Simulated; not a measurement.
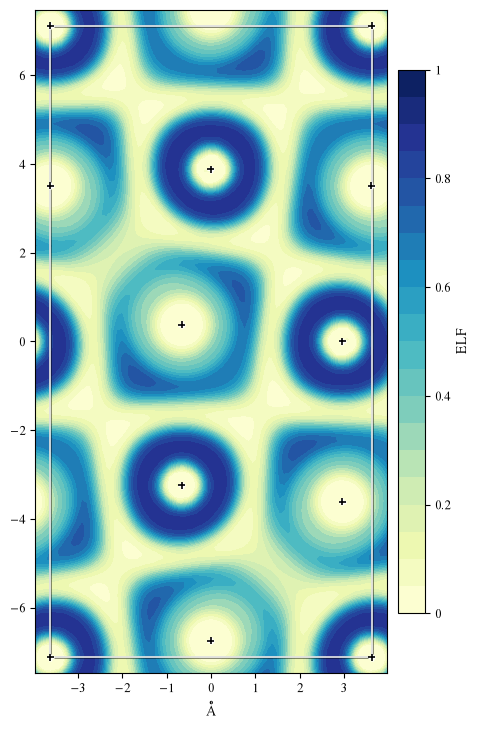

The electron localisation function on a plane through atoms (crosses mark nuclei in the plane).

Computed with an electronic-structure code, DFT, PBE, plane waves, PAW.

Candidates:
A. MgF$_{2}$, a = 4.62 Å, b = 4.62 Å, c = 3.05 Å, α = 90.00°, β = 90.00°, γ = 90.00°. Space group P4₂/mnm; started from the measured structure prototype, which need not be the ambient phase; computed pressure about 5 GPa in this cell.
B. Ba$_{2}$ZnSb$_{2}$, a = 7.24 Å, b = 14.25 Å, c = 7.01 Å, α = 90.00°, β = 90.00°, γ = 90.00°. Space group Ibam; started from the measured structure prototype, which need not be the ambient phase.
C. LaSF, a = 4.06 Å, b = 4.06 Å, c = 7.03 Å, α = 90.00°, β = 90.00°, γ = 90.00°. Space group P4/nmm; started from the measured structure prototype, which need not be the ambient phase.

**Which candidate gave the map?**

Candidate B: Ba$_{2}$ZnSb$_{2}$ on the (001) plane of the conventional cell, which holds Ba and Sb. Ba–Sb (3.57 Å): the ELF peaks at about 0.60 in the valence shell of Sb, 1.4 Å from its nucleus, and drops to about 0.15 between the two atoms (no shared electron pair shows on this line). Ba–Sb (3.64 Å): the ELF peaks at about 0.70 in the valence shell of Sb, 1.4 Å from its nucleus, and drops to about 0.15 between the two atoms.

Wall times: PBE relaxation (6 atoms), 16 s; PBE band structure (2 runs, 6 to 10 atoms), 3 to 69 s each. They ran on 2 threads of AMD EPYC 7R13 (Zen 3). Launch command: `dft run input.yaml --threads 2 --pin off --max-ram 20275MiB --backend cpu --events-out ev --progress --plain --runs-dir out`. The times give a sense of scale, and aren't a controlled comparison. The hosts were shared, and the program was a development build.
